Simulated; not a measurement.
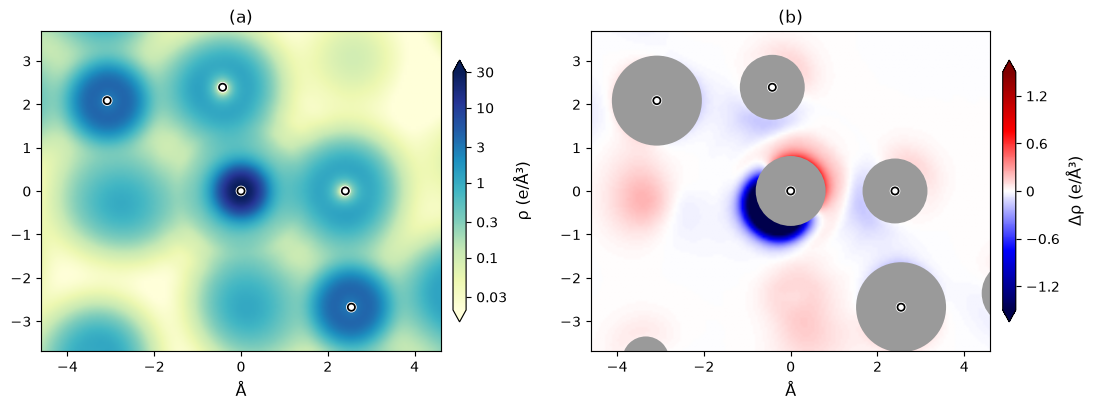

A point defect in ZrS3, in a 64-site supercell (relaxed): (a) valence pseudo-density and (b) its difference from the perfect crystal, on a plane through the defect site (centre) and two of its neighbours; periodic copies of the defect may show near the edges. Circles mark nuclei; grey discs cover the cores in (b).

Host space group P2_1/m; k mesh 1×1×1 (Γ alone, too coarse to place levels well against the band edges), Gaussian smearing of 0.05 eV; spin-polarised. The host cell comes from a database of computed structures, not from a measurement. The defect started at one place with small seeded moments; other sites and spin states weren't tried.

Computed with DFT PBE, scalar-relativistic, plane waves, PAW.

Question: Which defect is it: interstitial Li, interstitial H or As on a zirconium site?

Answer: As on a zirconium site: the site holds an atom whose density differs from that of its host twins. Counted by group (filled d shells left out), the cell holds 1 valence electron more than the perfect one, and a moment of 1.0 μB.

Run times: 100 s (neutral defect) and 6.8 s (perfect supercell), on 8 threads of AMD EPYC 7R43 64-Core Processor (Zen 3), on a shared host.
